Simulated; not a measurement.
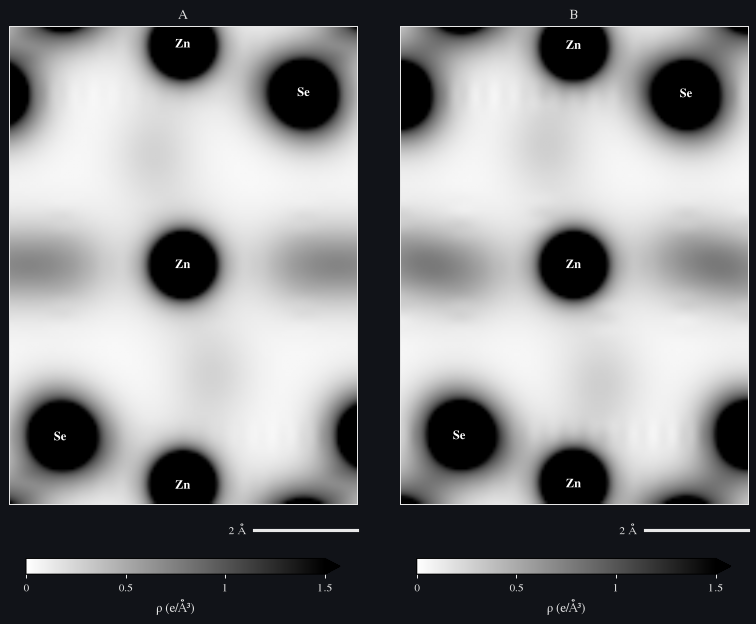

ZnSe2. The valence charge density (pseudo) of two cells that differ in size and shape, on the (101) plane of each (indices in the axes of the calculation cell), at one length scale and on one colour scale: A has 18.6 Å³ an atom and B 17.0.

A point of a scan over the structure, not its minimum; a cell that goes back to a database of computed crystals (as listed there, or changed since), not necessarily the ambient phase; PAW files of the earlier set (soft_1).

Computed with DFT PBEsol, scalar-relativistic, plane waves, PAW.

The larger cell:

```cif
data_structure
_symmetry_space_group_name_H-M 'P 1'
_symmetry_Int_Tables_number 1
_cell_length_a 6.0679
_cell_length_b 6.0679
_cell_length_c 6.0679
_cell_angle_alpha 90.000
_cell_angle_beta 90.000
_cell_angle_gamma 90.000
_cell_volume 223.42
loop_
_atom_site_label
_atom_site_type_symbol
_atom_site_fract_x
_atom_site_fract_y
_atom_site_fract_z
_atom_site_occupancy
Zn1 Zn 0.50000 0.50000 0.00000 1
Zn2 Zn 0.50000 0.00000 0.50000 1
Zn3 Zn 0.00000 0.50000 0.50000 1
Zn4 Zn 0.00000 0.00000 0.00000 1
Se1 Se 0.10996 0.89004 0.39004 1
Se2 Se 0.89004 0.39004 0.10996 1
Se3 Se 0.39004 0.10996 0.89004 1
Se4 Se 0.60996 0.60996 0.60996 1
Se5 Se 0.89004 0.10996 0.60996 1
Se6 Se 0.10996 0.60996 0.89004 1
Se7 Se 0.60996 0.89004 0.10996 1
Se8 Se 0.39004 0.39004 0.39004 1
```

The smaller cell: a = 5.655 Å, b = 5.655 Å, c = 6.380 Å, α = 90.00°, β = 90.00°, γ = 90.00°.

What does the compression do to the bonding and the properties?

Answer. From the larger cell to the smaller, the shortest Zn–Se contact goes from 2.55 to 2.40 Å, and the density at its midpoint from 0.39 to 0.51 e/Å³; the pressure goes from 8 to 21 GPa.

Cost: of two timed runs behind this (PBEsol single point; inputs of 12 atoms), the shorter took 23 s of wall time and the longer 51 s, on 4 threads of Arm Neoverse V1. Launch command: `dft run input.yaml --threads 4 --pin off --max-ram 8192MiB --backend cpu --events-out ev --progress --plain --runs-dir out`. The hosts were shared with other jobs. The program was a development build.
